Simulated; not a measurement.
# Geometry relaxation of Si$_{16}$O (part 3 of 3)

Continued. System: Si$_{16}$O (defect cell, 17 atoms in the cell). Method: DFT r2SCAN, scalar-relativistic, plane waves, PAW, no spin polarisation; cutoff 500 eV, 2×2×2 k-mesh, Gaussian smearing of 0.02 eV. The structure derives from a Materials Project entry. It belongs to a series of runs on one base structure; here: O interstitial, charge +0, atoms relaxed.

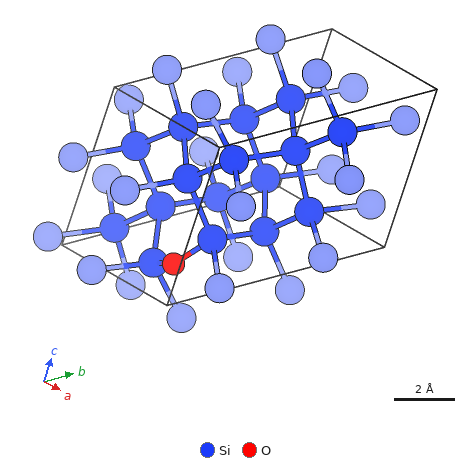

Fig. 1: The geometry at step 11 of the log (ball-and-stick view of the cell of the calculation, seen slightly off an axis; neighbours outside the cell are drawn fainter).

## Trajectory as extended XYZ, continued
```
17
Lattice="0.0000 5.4437 -5.4437 5.4437 5.4437 0.0000 5.4437 0.0000 -5.4437" Properties=species:S:1:pos:R:3:forces:R:3 step=8 energy=-10792.00610
Si    1.3153    1.5326   -1.5220    0.6082   0.2209  -0.2107
Si    4.0821    4.0846   -1.3682    0.0824   0.0691   0.1195
Si    1.0738    4.0195   -4.0322   -0.6486  -0.5549   0.4861
Si    3.9225    6.7658   -4.0247   -0.0211  -0.1842   0.0828
Si    4.0736    1.3959   -4.0647    0.1437  -0.1379  -0.1435
Si    6.7662    4.1278   -4.1036   -0.0037  -0.0069   0.0277
Si    3.9982    4.0487   -6.7786    0.0490   0.0080   0.1033
Si    6.7545    6.7733   -6.7432   -0.0280   0.0264   0.0134
Si    5.4002    5.4773   -2.7471    0.0870  -0.0168   0.2033
Si    2.7234    2.8600   -2.8319   -0.1215   0.3205  -0.3404
Si    5.2934    8.0370   -5.4060   -0.1986  -0.0865   0.0715
Si    2.7494    5.6083   -5.6318   -0.7412   0.7307  -0.8871
Si    8.1921    5.4507   -5.4310   -0.1029  -0.0058   0.0020
Si    5.4252    2.7496   -5.4528    0.0433  -0.1324  -0.0022
Si    8.0367    8.1777   -8.1369   -0.0222   0.0027   0.0123
Si    5.3438    5.4466   -8.0674   -0.1061  -0.0502   0.0497
O     1.1967   -0.3808    0.1329    0.9806  -0.2033   0.4128
17
Lattice="0.0000 5.4437 -5.4437 5.4437 5.4437 0.0000 5.4437 0.0000 -5.4437" Properties=species:S:1:pos:R:3:forces:R:3 step=9 energy=-10792.22270
Si    1.4053    1.6535   -1.6421   -0.5697  -0.3702   0.4267
Si    4.0988    4.1008   -1.3445   -0.0011   0.0066   0.0788
Si    0.9938    3.9377   -3.9645    0.0972   0.6935  -0.7479
Si    3.8774    6.7051   -4.0026   -0.1135  -0.0604  -0.0882
Si    4.1013    1.3763   -4.0982    0.0340  -0.0737  -0.0253
Si    6.7619    4.1237   -4.0921   -0.0174  -0.0851   0.0905
Si    3.9778    4.0522   -6.7453   -0.1283   0.1767   0.0433
Si    6.7280    6.7733   -6.7283   -0.0462   0.0293  -0.0026
Si    5.4340    5.4905   -2.7045    0.0087   0.0834  -0.1500
Si    2.7712    2.9472   -2.9269    0.6574   0.0569  -0.0827
Si    5.2276    7.9863   -5.3743    0.0686   0.1468   0.0143
Si    2.6818    5.7211   -5.7502    0.1445  -0.6276   0.5872
Si    8.1727    5.4475   -5.4275   -0.0741   0.0184  -0.0194
Si    5.4575    2.7298   -5.4734    0.0433   0.1512  -0.1313
Si    8.0240    8.1712   -8.1210    0.1008  -0.0208   0.0306
Si    5.3113    5.4305   -8.0359    0.0686  -0.0411  -0.1364
O     1.3226   -0.4722    0.2221   -0.2728  -0.0837   0.1123
17
Lattice="0.0000 5.4437 -5.4437 5.4437 5.4437 0.0000 5.4437 0.0000 -5.4437" Properties=species:S:1:pos:R:3:forces:R:3 step=10 energy=-10792.30505
Si    1.3953    1.6084   -1.5825   -0.0747   0.0464  -0.0788
Si    4.0800    4.1120   -1.3360   -0.0349  -0.0122  -0.0577
Si    1.0207    3.9438   -3.9924   -0.0435  -0.0231   0.0431
Si    3.8614    6.7094   -3.9888   -0.0015  -0.0777   0.0412
Si    4.1149    1.3786   -4.1364   -0.0630   0.0434   0.0205
Si    6.7644    4.1174   -4.0624   -0.0388   0.0401  -0.0343
Si    4.0096    4.0957   -6.7756   -0.0009  -0.0489   0.0654
Si    6.7069    6.7990   -6.7226    0.0122  -0.0192   0.0335
Si    5.4216    5.4980   -2.7057    0.0133  -0.0310   0.0756
Si    2.7869    2.9098   -2.9117    0.1648   0.0271  -0.0070
Si    5.2061    8.0044   -5.3631   -0.0645  -0.0114  -0.0328
Si    2.6960    5.6632   -5.6966    0.0238   0.0815  -0.0164
Si    8.1395    5.4549   -5.4267    0.0395  -0.0029   0.0020
Si    5.4624    2.7704   -5.4890    0.0299  -0.0602   0.0356
Si    8.0406    8.1807   -8.0922   -0.0274   0.0046  -0.0273
Si    5.3462    5.4538   -8.0844   -0.0122   0.0380  -0.0200
O     1.2944   -0.5249    0.1569    0.0775   0.0059  -0.0431
17
Lattice="0.0000 5.4437 -5.4437 5.4437 5.4437 0.0000 5.4437 0.0000 -5.4437" Properties=species:S:1:pos:R:3:forces:R:3 step=11 energy=-10792.31170
Si    1.3929    1.6208   -1.5950    0.0116   0.0069   0.0328
Si    4.0697    4.1063   -1.3292    0.0096   0.0274   0.0069
Si    1.0212    3.9461   -4.0095    0.0042   0.0043  -0.0079
Si    3.8446    6.6903   -3.9630   -0.0117   0.0279  -0.0063
Si    4.1091    1.3840   -4.1338    0.0222  -0.0106  -0.0109
Si    6.7596    4.1250   -4.0586    0.0202  -0.0111   0.0077
Si    4.0276    4.1010   -6.7716    0.0024   0.0004  -0.0347
Si    6.6992    6.8074   -6.7122   -0.0042   0.0026  -0.0132
Si    5.4204    5.4914   -2.6854   -0.0122  -0.0129  -0.0137
Si    2.7949    2.9237   -2.9206   -0.0209  -0.0165   0.0002
Si    5.1791    7.9936   -5.3499    0.0167  -0.0127   0.0006
Si    2.7043    5.6776   -5.7090    0.0091  -0.0345   0.0247
Si    8.1360    5.4601   -5.4245   -0.0112   0.0025   0.0081
Si    5.4702    2.7652   -5.4823   -0.0169   0.0113  -0.0069
Si    8.0365    8.1908   -8.0818   -0.0029   0.0060   0.0196
Si    5.3575    5.4607   -8.0953    0.0009   0.0120   0.0002
O     1.3241   -0.5694    0.1124   -0.0170  -0.0032  -0.0074
17
Lattice="0.0000 5.4437 -5.4437 5.4437 5.4437 0.0000 5.4437 0.0000 -5.4437" Properties=species:S:1:pos:R:3:forces:R:3 step=12 energy=-10792.31298
Si    1.3919    1.6168   -1.5796   -0.0011  -0.0039  -0.0028
Si    4.0644    4.1088   -1.3254   -0.0051  -0.0055   0.0005
Si    1.0223    3.9398   -4.0138    0.0019  -0.0052   0.0067
Si    3.8349    6.6905   -3.9557    0.0014  -0.0047   0.0014
Si    4.1078    1.3913   -4.1381   -0.0066   0.0033   0.0004
Si    6.7587    4.1292   -4.0529   -0.0071   0.0018  -0.0019
Si    4.0418    4.1131   -6.7873    0.0032  -0.0030   0.0034
Si    6.6974    6.8141   -6.7107   -0.0006  -0.0010   0.0028
Si    5.4156    5.4931   -2.6801    0.0011   0.0049   0.0003
Si    2.7876    2.9172   -2.9112    0.0063   0.0009  -0.0004
Si    5.1696    7.9897   -5.3470   -0.0067   0.0030  -0.0039
Si    2.7096    5.6686   -5.7061    0.0031   0.0084  -0.0018
Si    8.1311    5.4644   -5.4218    0.0060   0.0009   0.0002
Si    5.4681    2.7756   -5.4825    0.0010   0.0038   0.0028
Si    8.0364    8.1989   -8.0753   -0.0002  -0.0001  -0.0001
Si    5.3699    5.4728   -8.1109    0.0006   0.0006  -0.0028
O     1.3402   -0.6094    0.0891    0.0028  -0.0044  -0.0049
17
Lattice="0.0000 5.4437 -5.4437 5.4437 5.4437 0.0000 5.4437 0.0000 -5.4437" Properties=species:S:1:pos:R:3:forces:R:3 step=13 energy=-10792.31313
Si    1.3910    1.6160   -1.5747   -0.0019  -0.0079  -0.0019
Si    4.0604    4.1092   -1.3230   -0.0036  -0.0093   0.0034
Si    1.0232    3.9367   -4.0171    0.0057  -0.0012   0.0016
Si    3.8288    6.6891   -3.9506    0.0019  -0.0052  -0.0004
Si    4.1069    1.3950   -4.1396   -0.0065   0.0019   0.0017
Si    6.7572    4.1326   -4.0496   -0.0064   0.0013  -0.0019
Si    4.0498    4.1187   -6.7932    0.0016   0.0010   0.0044
Si    6.6956    6.8180   -6.7090    0.0003  -0.0011   0.0018
Si    5.4125    5.4940   -2.6758    0.0045   0.0068  -0.0009
Si    2.7854    2.9155   -2.9082   -0.0015   0.0016   0.0027
Si    5.1625    7.9875   -5.3447   -0.0056   0.0050  -0.0018
Si    2.7127    5.6667   -5.7066   -0.0221  -0.0078   0.0025
Si    8.1286    5.4671   -5.4202    0.0040   0.0005  -0.0015
Si    5.4684    2.7799   -5.4817    0.0015   0.0038   0.0018
Si    8.0359    8.2036   -8.0715    0.0016  -0.0022  -0.0024
Si    5.3766    5.4780   -8.1188    0.0019  -0.0023  -0.0019
O     1.3514   -0.6330    0.0751    0.0246   0.0148  -0.0073
17
Lattice="0.0000 5.4437 -5.4437 5.4437 5.4437 0.0000 5.4437 0.0000 -5.4437" Properties=species:S:1:pos:R:3:forces:R:3 step=14 energy=-10792.31318
Si    1.3878    1.6149   -1.5716    0.0023   0.0014   0.0013
Si    4.0583    4.1082   -1.3207   -0.0031   0.0015  -0.0013
Si    1.0252    3.9360   -4.0190   -0.0028  -0.0014   0.0008
Si    3.8264    6.6873   -3.9488   -0.0013   0.0022  -0.0010
Si    4.1045    1.3974   -4.1393    0.0003   0.0000   0.0001
Si    6.7561    4.1342   -4.0481    0.0020  -0.0001  -0.0016
Si    4.0545    4.1224   -6.7968    0.0004   0.0008  -0.0026
Si    6.6952    6.8208   -6.7084   -0.0007  -0.0017  -0.0010
Si    5.4105    5.4937   -2.6738    0.0005  -0.0022   0.0019
Si    2.7826    2.9141   -2.9043    0.0013  -0.0012  -0.0007
Si    5.1596    7.9871   -5.3428    0.0030  -0.0011  -0.0016
Si    2.7141    5.6664   -5.7083    0.0012  -0.0020  -0.0020
Si    8.1272    5.4684   -5.4197   -0.0004   0.0015   0.0009
Si    5.4671    2.7828   -5.4804   -0.0016  -0.0015   0.0003
Si    8.0369    8.2056   -8.0709   -0.0009   0.0012   0.0030
Si    5.3809    5.4813   -8.1235    0.0008   0.0022   0.0005
O     1.3603   -0.6460    0.0674   -0.0011   0.0003   0.0028
```

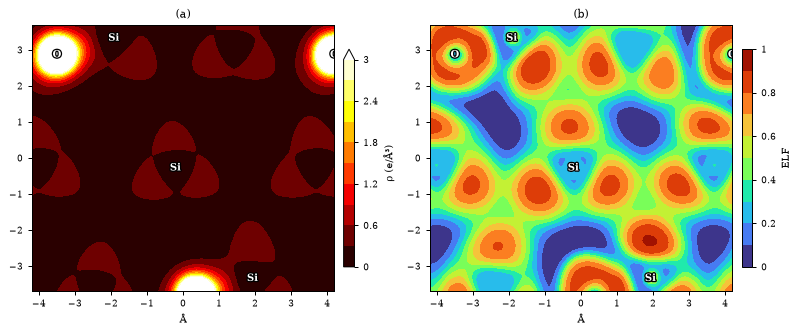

Fig. 2: (a) valence electron density; (b) electron localisation function on the (100) plane of the calculation cell. The plane passes through Si and O nuclei. Away from the nuclei the density in this plane falls to 0.02 e/Å³ at its lowest. The plotted fields are those of the smooth pseudo-waves, so they aren't physical inside the PAW spheres.

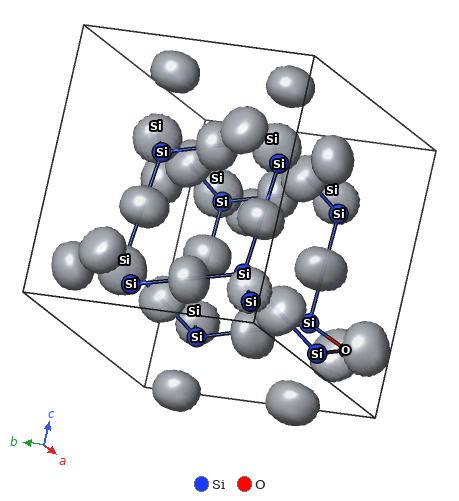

Fig. 3: Isosurface of the electron localisation function at 0.9 (grey), seen at an oblique angle. Only the valence region is drawn (cores and ρ < 0.01 e/Å³ removed). Sticks mark near contacts. The outline is the calculation cell. The ELF exceeds this value in 31 regions between bonded Si–Si atoms (shared pairs), counted in one cell of 17 atoms. Along the contacts the grid gives the following. Si–O (1.64 Å): the ELF peaks at about 0.85 between the atoms, which marks a polar covalent bond. Si–Si (2.32 Å): the ELF peaks at about 1 between the atoms (localised, shared-pair bonding).

This output came from the following input.

## Input
```yaml
crystal:
  lattice:
    - [0.0, 5.44370238, -5.44370238]
    - [5.44370238, 5.44370238, 0.0]
    - [5.44370238, 0.0, -5.44370238]
  atoms:
    - { symbol: Si, position: [0.125, 0.125, 0.125] }
    - { symbol: Si, position: [0.125, 0.625, 0.125] }
    - { symbol: Si, position: [0.625, 0.125, 0.125] }
    - { symbol: Si, position: [0.625, 0.625, 0.125] }
    - { symbol: Si, position: [0.125, 0.125, 0.625] }
    - { symbol: Si, position: [0.125, 0.625, 0.625] }
    - { symbol: Si, position: [0.625, 0.125, 0.625] }
    - { symbol: Si, position: [0.625, 0.625, 0.625] }
    - { symbol: Si, position: [0.25, 0.75, 0.25] }
    - { symbol: Si, position: [0.25, 0.25, 0.25] }
    - { symbol: Si, position: [0.75, 0.75, 0.25] }
    - { symbol: Si, position: [0.75, 0.25, 0.25] }
    - { symbol: Si, position: [0.25, 0.75, 0.75] }
    - { symbol: Si, position: [0.25, 0.25, 0.75] }
    - { symbol: Si, position: [0.75, 0.75, 0.75] }
    - { symbol: Si, position: [0.75, 0.25, 0.75] }
    - { symbol: O, position: [-0.0160867225, 0.0092393625, 0.0156044013] }
basis:
  ecutwfc: 500
  xc_grid: 3
kpoints:
  mp_grid: { grid: [2, 2, 2], shift: [0.0, 0.0, 0.0] }
hamiltonian:
  xc: r2scan
scf:
  occupations: { method: gaussian, width: 0.02 }
output:
  forces: true
  stress: false
  eigenvalues: true
  write_density: true
  write_potential: true
  elf: true
  volumetric_format: npy
relax:
  adjacent_minimum: "off"
  f_tol: 0.02
  max_steps: 60
```

Launched with:
```bash
dft run input.yaml --threads 8 --pin off --max-ram 20480MiB --backend cpu --events-out ev --progress --plain --runs-dir out
```

## Key numbers

- outcome: converged
- electrons treated: 70
- free energy: −10792.3132 eV
- Fermi energy: 6.542 eV
- gap on the k-point mesh: 0.69 eV
- final volume: 322.64 Å³
- largest force (length of the vector) at the end: 0.004 eV/Å
- hardware: 8 threads of Intel Xeon (Sapphire Rapids), 64 GiB of memory available, shared host
- wall time: 30 s (CPU time 3.7 min)
- peak memory: 1.7 GiB
